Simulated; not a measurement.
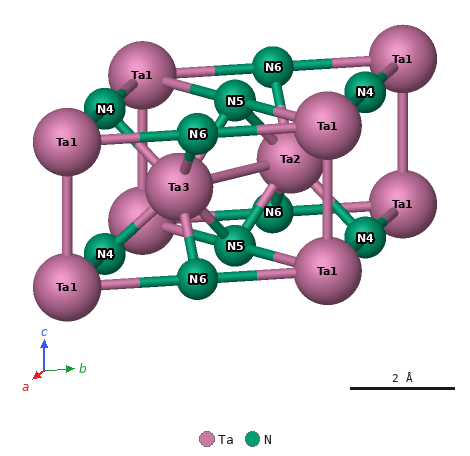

The input geometry (ball-and-stick view of the cell of the calculation, seen slightly off an axis; atoms are numbered from 1 in the order of the input). An atom can appear more than once, as a periodic image.

**Geometry relaxation, with input and output: TaN (part 1 of 2)**

System: TaN (P6/mmm, 6 atoms in the cell).
Method: DFT PBEsol, scalar-relativistic, plane waves, PAW, no spin polarisation.

The structure derives from an entry of the Crystallography Open Database. Figures and captions count atoms from 1; the log counts them from 0 in places.

Input file:
```yaml
crystal:
  lattice:
    - [5.1849992558, 0.0, 0.0]
    - [-2.5924996279, 4.4903410741, 0.0]
    - [0.0, 0.0, 2.908]
  atoms:
    - { symbol: Ta, position: [0.0, 0.0, 0.0] }
    - { symbol: Ta, position: [0.3333333333, 0.6666666667, 0.5] }
    - { symbol: Ta, position: [0.6666666667, 0.3333333333, 0.5] }
    - { symbol: "N", position: [0.5, 0.0, 0.0] }
    - { symbol: "N", position: [0.5, 0.5, 0.0] }
    - { symbol: "N", position: [0.0, 0.5, 0.0] }
basis:
  ecutwfc: 420
kpoints:
  mp_grid: { grid: [12, 12, 12] }
hamiltonian:
  xc: pbesol
scf:
  occupations: { method: gaussian, width: 0.1 }
output:
  forces: true
  stress: true
  eigenvalues: true
  write_density: true
  write_potential: true
  elf: true
  volumetric_format: npy
relax:
  adjacent_minimum: "off"
  f_tol: 0.005
  max_steps: 80
  cell: { stress_tol: 0.05 }
```

Run as:
```bash
dft run input.yaml --threads 4 --pin off --max-ram 10240MiB --backend cpu --events-out ev --progress --plain --runs-dir out
```

Output:
```
Engine: dft, x86_64-unknown-linux-gnu
Pseudopotentials: kind: paw
Pseudopotential: Ta, paw, valence charge 13, recommended cutoff 420 eV (normal), Ta.paw
Pseudopotential: N, paw, valence charge 5, recommended cutoff 420 eV (normal), N.paw
Functional definition: PBEsol
  exchange = pbesol_x
  correlation = pbesol_c
Crystal: 6 atoms, lattice volume = 67.705 Å³
Basis set: ecut = 420 eV, 1287 PW (Γ), exchange–correlation on 72×72×40 points (8 copies of the dense FFT grid, shifted against one another)
Bands: 33, of which v1, the nominal top of the filled ones, is band 27 counted from 1 (26 counted from 0)
Symmetry: 24 space group operations
Space group: P6/mmm (ITA 191), of the structure as read, at distance tolerance 4.1e-5 Å
k-points: 133 of 1728
Non-local potential: Ta, projectors of the file, l = 0: 3, l = 1: 2, l = 2: 2, l = 3: 1
Non-local potential: N, projectors of the file, l = 0: 2, l = 1: 2, l = 2: 1
PAW form: soft (Blöchl's): semilocal exchange-correlation on the pseudo side does not see the compensation charge
PAW frozen core: Ta, regenerated for the run's functional, and the local potential with it (the file was generated under x = pbe(κ = 0.804, μ = 0.2195149727645171), c = pbe(β = 0.06672455060314922))
PAW frozen core: N, regenerated for the run's functional, and the local potential with it (the file was generated under x = pbe(κ = 0.804, μ = 0.2195149727645171), c = pbe(β = 0.06672455060314922))
PAW one-centre angular grid: Ta, 590 points (default); XC on 64 Gauss nodes
PAW one-centre angular grid: N, 110 points (default); XC on 64 Gauss nodes
Initial density: superposition of atomic densities (neutral atoms: chi_scale 0, normalization atom), corrected by the library's trained network
Initial wavefunctions: pseudopotential atomic-orbital guess
Functional: x = pbesol(κ = 0.804, μ = 0.12345679012345678), c = pbesol(β = 0.046)
SCF iter   1: F=—  HF=-30560.286161 eV  |F-HF|=—  |Δ(HF+E_count)|=         —  Δρ=1.19e-2  dr2=1.42e-1  ethr=1.77e-3  ⟨swp⟩=5.3  Hψ=17882  notcnv=0
preconditioner: auto → Kerker (q_TF=auto, 2.627 Å⁻¹)  [metal: Δε(μ)=0.037 eV  Ē_g=9.273 eV  σ=0.100 eV  W_gap=0.21  n_scr=26 (ndim 8)  ℏωp=24.7 eV  f_vac=0.000  D(μ)=0.68/eV (n_scr^D=0)]
SCF iter   2: F=—  HF=-30560.263973 eV  |F-HF|=—  |Δ(HF+E_count)|=   2.22e-2  Δρ=4.24e-3  dr2=1.44e-2  ethr=2.63e-4  ⟨swp⟩=1.4  Hψ=5568  notcnv=0  defer=9
SCF iter   3: F=—  HF=-30560.261363 eV  |F-HF|=—  |Δ(HF+E_count)|=   2.61e-3  Δρ=1.94e-3  dr2=2.78e-3  ethr=2.67e-5  ⟨swp⟩=2.2  Hψ=5002  notcnv=0  defer=9
SCF iter   4: F=—  HF=-30560.260703 eV  |F-HF|=—  |Δ(HF+E_count)|=   6.60e-4  Δρ=4.97e-4  dr2=1.55e-4  ethr=5.15e-6  ⟨swp⟩=2.0  Hψ=5934  notcnv=0  defer=9
SCF iter   5: F=—  HF=-30560.260665 eV  |F-HF|=—  |Δ(HF+E_count)|=   3.79e-5  Δρ=1.30e-4  dr2=6.86e-6  ethr=2.86e-7  ⟨swp⟩=2.0  Hψ=6186  notcnv=0  defer=9
SCF iter   6: F=—  HF=-30560.260701 eV  |F-HF|=—  |Δ(HF+E_count)|=   3.64e-5  Δρ=1.88e-5  dr2=2.67e-7  ethr=1.27e-8  ⟨swp⟩=2.9  Hψ=7810  notcnv=0  defer=15
SCF iter   7: F=-30560.260701 eV  HF=-30560.260701 eV  |F-HF|=1.69e-9  |Δ(HF+E_count)|=   2.70e-8  Δρ=2.55e-6  dr2=3.81e-9  ethr=1.85e-10  ⟨swp⟩=13.7  Hψ=30162  notcnv=0
SCF 1 converged in 7 iterations: F = -30560.260701 eV  dr2 = 3.81e-9
  greatest PAW one-centre occupation: 1.000 electrons in one spin orbital (limit 2), on the Ta atom at site 2 (counted from 0), in its partial waves of l = 0
relax step   1: F+E_penalty+E_count = -30560.26070138 eV  Δ(F+E_penalty+E_count) = +0.000e0 eV  max|allowed force component| = 7.401e-17 eV/Å  Δτ_max = 0.0000 Å  P = +1.573 GPa  Ω = 67.705 Å³  (7 SCF iters, dr2 threshold 1.00e-7 eV, accepted)
Crystal: 6 atoms, lattice volume = 68.400 Å³
Basis set: ecut = 420 eV, 1299 PW (Γ), exchange–correlation on 72×72×40 points (8 copies of the dense FFT grid, shifted against one another)
Initial density: handed on by an earlier stage of this run
Initial wavefunctions: those handed on with the density
iter 1 solved again at ethr=5.04e-6 eV; its pass at ethr=3.10e-3 eV (dr2=2.72e-3 eV) is discarded
SCF iter   1: F=—  HF=-30560.259756 eV  |F-HF|=—  |Δ(HF+E_count)|=         —  Δρ=1.75e-3  dr2=2.76e-3  ethr=5.04e-6  ⟨swp⟩=2.1  Hψ=25058  notcnv=0
preconditioner: auto → Kerker (q_TF=auto, 2.623 Å⁻¹)  [metal: Δε(μ)=0.028 eV  Ē_g=9.270 eV  σ=0.100 eV  W_gap=0.16  n_scr=26 (ndim 8)  ℏωp=24.6 eV  f_vac=0.000  D(μ)=0.64/eV (n_scr^D=0)]
SCF iter   2: F=—  HF=-30560.259251 eV  |F-HF|=—  |Δ(HF+E_count)|=   5.05e-4  Δρ=6.38e-4  dr2=2.73e-4  ethr=5.04e-6  ⟨swp⟩=2.0  Hψ=5814  notcnv=0
SCF iter   3: F=—  HF=-30560.259230 eV  |F-HF|=—  |Δ(HF+E_count)|=   2.10e-5  Δρ=2.88e-4  dr2=5.18e-5  ethr=5.05e-7  ⟨swp⟩=1.9  Hψ=4678  notcnv=0
SCF iter   4: F=—  HF=-30560.259213 eV  |F-HF|=—  |Δ(HF+E_count)|=   1.66e-5  Δρ=5.29e-5  dr2=1.72e-6  ethr=9.60e-8  ⟨swp⟩=2.0  Hψ=6516  notcnv=0
SCF iter   5: F=-30560.259213 eV  HF=-30560.259213 eV  |F-HF|=2.88e-8  |Δ(HF+E_count)|=   3.76e-7  Δρ=1.62e-5  dr2=1.04e-7  ethr=1.11e-9  ⟨swp⟩=11.0  Hψ=33137  notcnv=0
SCF 2 converged in 5 iterations: F = -30560.259213 eV  dr2 = 1.04e-7
relax step   2: F+E_penalty+E_count = -30560.25921297 eV  Δ(F+E_penalty+E_count) = +1.488e-3 eV  max|allowed force component| = 1.280e-16 eV/Å  Δτ_max = 0.0000 Å  P = -0.830 GPa  Ω = 68.400 Å³  energy of the carried Pulay correction = -2.092e-3 eV  (5 SCF iters, dr2 threshold 6.00e-7 eV, accepted)
Crystal: 6 atoms, lattice volume = 68.108 Å³
iter 1 solved again at ethr=9.50e-7 eV; its pass at ethr=3.10e-3 eV (dr2=5.13e-4 eV) is discarded
SCF iter   1: F=—  HF=-30560.262834 eV  |F-HF|=—  |Δ(HF+E_count)|=         —  Δρ=7.78e-4  dr2=5.52e-4  ethr=9.50e-7  ⟨swp⟩=3.1  Hψ=23775  notcnv=0
preconditioner: auto → Kerker (q_TF=auto, 2.625 Å⁻¹)  [metal: Δε(μ)=0.035 eV  Ē_g=9.298 eV  σ=0.100 eV  W_gap=0.19  n_scr=26 (ndim 8)  ℏωp=24.6 eV  f_vac=0.000  D(μ)=0.65/eV (n_scr^D=0)]
SCF iter   2: F=—  HF=-30560.262774 eV  |F-HF|=—  |Δ(HF+E_count)|=   5.97e-5  Δρ=3.21e-4  dr2=7.01e-5  ethr=9.50e-7  ⟨swp⟩=2.0  Hψ=5769  notcnv=0
SCF iter   3: F=—  HF=-30560.262756 eV  |F-HF|=—  |Δ(HF+E_count)|=   1.82e-5  Δρ=1.36e-4  dr2=1.26e-5  ethr=1.30e-7  ⟨swp⟩=2.0  Hψ=4791  notcnv=0
SCF iter   4: F=—  HF=-30560.262751 eV  |F-HF|=—  |Δ(HF+E_count)|=   4.35e-6  Δρ=3.13e-5  dr2=6.41e-7  ethr=2.33e-8  ⟨swp⟩=2.0  Hψ=6436  notcnv=0
SCF iter   5: F=-30560.262751 eV  HF=-30560.262751 eV  |F-HF|=8.06e-9  |Δ(HF+E_count)|=   1.58e-7  Δρ=9.84e-6  dr2=3.38e-8  ethr=1.11e-9  ⟨swp⟩=10.3  Hψ=30588  notcnv=0
SCF 3 converged in 5 iterations: F = -30560.262751 eV  dr2 = 3.38e-8
relax step   3: F+E_penalty+E_count = -30560.26275112 eV  Δ(F+E_penalty+E_count) = -3.538e-3 eV  max|allowed force component| = 1.203e-16 eV/Å  Δτ_max = 0.0000 Å  P = +0.069 GPa  Ω = 68.108 Å³  energy of the carried Pulay correction = -1.211e-3 eV  (5 SCF iters, dr2 threshold 6.00e-7 eV, accepted)
Crystal: 6 atoms, lattice volume = 68.116 Å³
iter 1 solved again at ethr=1.35e-9 eV; its pass at ethr=3.10e-3 eV (dr2=7.27e-7 eV) is discarded
SCF iter   1: F=—  HF=-30560.262694 eV  |F-HF|=—  |Δ(HF+E_count)|=         —  Δρ=3.29e-5  dr2=7.67e-7  ethr=1.35e-9  ⟨swp⟩=2.7  Hψ=22442  notcnv=0
preconditioner: auto → Kerker (q_TF=auto, 2.625 Å⁻¹)  [metal: Δε(μ)=0.041 eV  Ē_g=9.294 eV  σ=0.100 eV  W_gap=0.23  n_scr=26 (ndim 8)  ℏωp=24.6 eV  f_vac=0.000  D(μ)=0.65/eV (n_scr^D=0)]
SCF iter   2: F=—  HF=-30560.262735 eV  |F-HF|=—  |Δ(HF+E_count)|=   4.08e-5  Δρ=1.51e-5  dr2=1.94e-7  ethr=1.35e-9  ⟨swp⟩=2.0  Hψ=5714  notcnv=0
SCF iter   3: F=-30560.262735 eV  HF=-30560.262735 eV  |F-HF|=2.43e-8  |Δ(HF+E_count)|=   6.04e-8  Δρ=7.03e-6  dr2=4.08e-8  ethr=9.10e-11  ⟨swp⟩=6.8  Hψ=27180  notcnv=0
SCF 4 converged in 3 iterations: F = -30560.262735 eV  dr2 = 4.08e-8
relax step   4: F+E_penalty+E_count = -30560.26273462 eV  Δ(F+E_penalty+E_count) = +1.650e-5 eV  max|allowed force component| = 3.238e-17 eV/Å  Δτ_max = 0.0000 Å  P = +0.020 GPa  Ω = 68.116 Å³  energy of the carried Pulay correction = -1.232e-3 eV  (3 SCF iters, dr2 threshold 4.92e-8 eV, accepted)
Initial wavefunctions: pseudopotential atomic-orbital guess (no wavefunctions were taken with the density)
iter 1 solved again at ethr=9.47e-8 eV; its pass at ethr=3.10e-3 eV (dr2=5.11e-5 eV) is discarded
SCF iter   1: F=—  HF=-30560.264047 eV  |F-HF|=—  |Δ(HF+E_count)|=         —  Δρ=9.79e-5  dr2=2.94e-7  ethr=9.47e-8  ⟨swp⟩=3.1  Hψ=29150  notcnv=0
SCF iter   2: F=—  HF=-30560.264092 eV  |F-HF|=—  |Δ(HF+E_count)|=   4.47e-5  Δρ=5.01e-5  dr2=8.49e-8  ethr=5.44e-10  ⟨swp⟩=2.0  Hψ=6560  notcnv=0
SCF iter   3: F=—  HF=-30560.264092 eV  |F-HF|=—  |Δ(HF+E_count)|=   6.76e-7  Δρ=6.21e-6  dr2=6.66e-9  ethr=1.57e-10  ⟨swp⟩=2.2  Hψ=5698  notcnv=0
SCF iter   4: F=—  HF=-30560.264092 eV  |F-HF|=—  |Δ(HF+E_count)|=   6.16e-9  Δρ=1.19e-6  dr2=3.62e-10  ethr=1.23e-11  ⟨swp⟩=2.0  Hψ=6367  notcnv=0
SCF iter   5: F=-30560.264092 eV  HF=-30560.264092 eV  |F-HF|=3.64e-12  |Δ(HF+E_count)|=  1.82e-10  Δρ=1.46e-7  dr2=1.44e-11  ethr=1.00e-12  ⟨swp⟩=6.8  Hψ=21566  notcnv=0
SCF 5 converged in 5 iterations: F = -30560.264092 eV  dr2 = 1.44e-11
relax step   5: F+E_penalty+E_count = -30560.26409234 eV  Δ(F+E_penalty+E_count) = -1.358e-3 eV  max|allowed force component| = 2.848e-17 eV/Å  Δτ_max = 0.0000 Å  P = +0.049 GPa  Ω = 68.116 Å³  stress off target by 5.24e-2 GPa  SCF on the basis re-selected at this cell (its energy is not comparable with the rows above)  (5 SCF iters)
basis re-selected at this cell: Δ(F+E_penalty+E_count) = -1.358e-3 eV, ΔP = +0.029 GPa vs the last step (what re-selecting the basis moved, of the pressure what is left beyond the Pulay correction that the steps carried, after the strain that the cell walked since its last selection, with what the two solves' SCF thresholds leave and, on support functions, any second-order correction that the steps lacked; it is no measure of the basis error at this ecutwfc). This SCF's stress stands 5.24e-2 GPa from its target on what of the cell is left free (relax.cell.stress_tol is 5.00e-2 GPa) and its largest allowed force component is 2.85e-17 eV/Å (relax.f_tol is 5.00e-3 eV/Å): not within both, so this SCF does not close the relaxation
Crystal: 6 atoms, lattice volume = 68.127 Å³
iter 1 solved again at ethr=1.05e-9 eV; its pass at ethr=3.10e-3 eV (dr2=5.67e-7 eV) is discarded
SCF iter   1: F=—  HF=-30560.264020 eV  |F-HF|=—  |Δ(HF+E_count)|=         —  Δρ=2.68e-5  dr2=5.15e-7  ethr=1.05e-9  ⟨swp⟩=2.0  Hψ=21942  notcnv=0
preconditioner: auto → Kerker (q_TF=auto, 2.625 Å⁻¹)  [metal: Δε(μ)=0.041 eV  Ē_g=9.293 eV  σ=0.100 eV  W_gap=0.23  n_scr=26 (ndim 8)  ℏωp=24.6 eV  f_vac=0.000  D(μ)=0.65/eV (n_scr^D=0)]
SCF iter   2: F=—  HF=-30560.264061 eV  |F-HF|=—  |Δ(HF+E_count)|=   4.10e-5  Δρ=6.99e-6  dr2=2.51e-8  ethr=9.54e-10  ⟨swp⟩=2.0  Hψ=6249  notcnv=0
SCF iter   3: F=-30560.264061 eV  HF=-30560.264061 eV  |F-HF|=2.94e-9  |Δ(HF+E_count)|=   3.44e-9  Δρ=3.62e-6  dr2=6.42e-9  ethr=1.27e-11  ⟨swp⟩=7.2  Hψ=24029  notcnv=0
SCF 6 converged in 3 iterations: F = -30560.264061 eV  dr2 = 6.42e-9
relax step   6: F+E_penalty+E_count = -30560.26406079 eV  Δ(F+E_penalty+E_count) = +3.155e-5 eV  max|allowed force component| = 3.547e-17 eV/Å  Δτ_max = 0.0000 Å  P = +0.001 GPa  Ω = 68.127 Å³  energy of the carried Pulay correction = -3.341e-5 eV  (3 SCF iters, dr2 threshold 6.87e-9 eV, accepted)
iter 1 solved again at ethr=9.66e-8 eV; its pass at ethr=3.10e-3 eV (dr2=5.21e-5 eV) is discarded
SCF iter   1: F=—  HF=-30560.264036 eV  |F-HF|=—  |Δ(HF+E_count)|=         —  Δρ=3.62e-6  dr2=5.15e-9  ethr=9.66e-8  ⟨swp⟩=3.1  Hψ=29124  notcnv=0
eigensolver tolerance schedule: the retry pair's looser diagonalisation over-reported the residual by 10121.52 of it (diagonalisation noise at 0.46 of the residual, at the tolerance the schedule requests for it); recorded, not acted on — ethr = c·dr2/N_el stays at c = 1.0e-1
SCF iter   2: F=—  HF=-30560.264077 eV  |F-HF|=—  |Δ(HF+E_count)|=   4.12e-5  Δρ=2.30e-6  dr2=2.89e-9  ethr=9.54e-12  ⟨swp⟩=3.0  Hψ=9982  notcnv=0
SCF iter   3: F=—  HF=-30560.264077 eV  |F-HF|=—  |Δ(HF+E_count)|=  7.53e-10  Δρ=6.01e-7  dr2=1.54e-10  ethr=5.34e-12  ⟨swp⟩=2.0  Hψ=7581  notcnv=0
SCF iter   4: F=-30560.264077 eV  HF=-30560.264077 eV  |F-HF|=1.82e-11  |Δ(HF+E_count)|=  2.91e-11  Δρ=2.96e-7  dr2=2.75e-11  ethr=1.00e-12  ⟨swp⟩=7.2  Hψ=20699  notcnv=0
SCF 7 converged in 4 iterations: F = -30560.264077 eV  dr2 = 2.75e-11
relax step   7: F+E_penalty+E_count = -30560.26407731 eV  Δ(F+E_penalty+E_count) = -1.653e-5 eV  max|allowed force component| = 3.547e-17 eV/Å  Δτ_max = 0.0000 Å  P = +0.001 GPa  Ω = 68.127 Å³  stress off target by 1.27e-3 GPa  SCF on the basis re-selected at this cell (its energy is not comparable with the rows above)  (4 SCF iters)
```

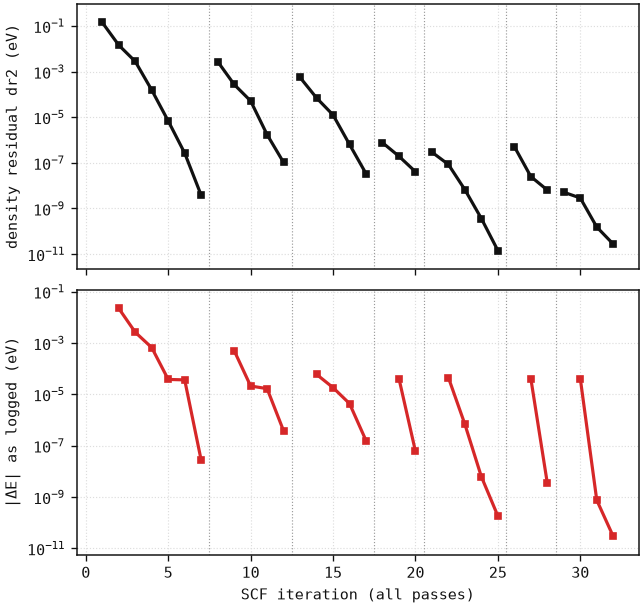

Convergence of the self-consistent field: density residual dr2 and size of the energy change against the SCF iteration. The dotted lines part the SCF passes of the relaxation: geometry steps, rejected trials and re-solves on a re-selected basis. The 7 passes take 3 to 7 iterations each, 32 in all.

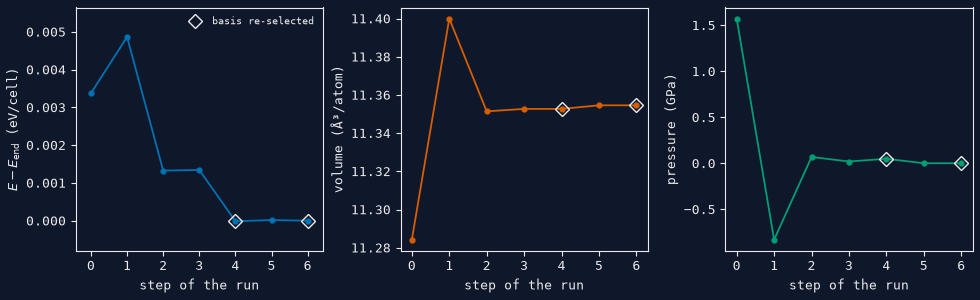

Progress of the relaxation, step by step (the first geometry is step 0 here and step 1 in the log). The energy falls by 3.4 meV per cell of the calculation in 4 geometry steps. All forces vanish by symmetry, so only the cell relaxes. The pressure goes from 1.57 to 0.00 GPa. No atom moves by more than 0.005 Å relative to the cell. The volume changes by +0.6 %, with a = b 5.185 → 5.205 Å (+0.4 %), c 2.908 → 2.904 Å (−0.2 %). Among the contacts that change: Ta2–Ta3 2.994 → 3.005 Å, Ta1–N4 2.592 → 2.603 Å, Ta1–Ta1 2.908 → 2.904 Å. The space group stays P6/mmm (No. 191). The energy change given includes the shifts at the re-selections in mid-walk, which come without any move. A last SCF at the same geometry on a re-selected plane-wave basis shifts the energy by next to nothing (0.0 meV per cell of the calculation). (Atoms are counted from 1 in the order of the input.)
